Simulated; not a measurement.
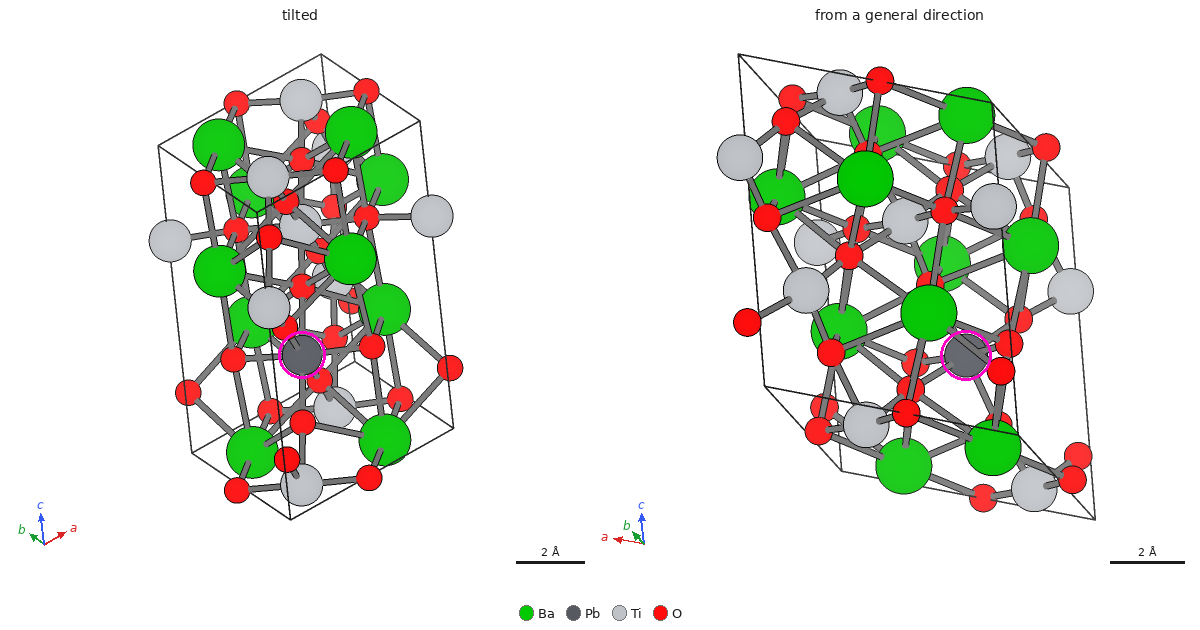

Drawn in the ball-and-stick manner and seen slightly off an axis and from a general direction. The frame is the supercell; atoms at its boundary are shown with their periodic copies. The host is BaTiO3, in a cell of 30 sites, and the cell is neutral. A ring marks the defect's site.

Question: What imperfection does the supercell contain?

Answer: Lead on a titanium site (a substitutional impurity). It is bonded to six O in an octahedral arrangement at about 2.1 to 2.2 Å.

The atoms were relaxed in the host's cell with DFT PBE, scalar-relativistic, plane waves, PAW.

Time and hardware: the PBE relaxation behind this took 24 s (wall time) on 8 threads of Intel Xeon 6975P-C (Granite Rapids). Shared machine; development build.
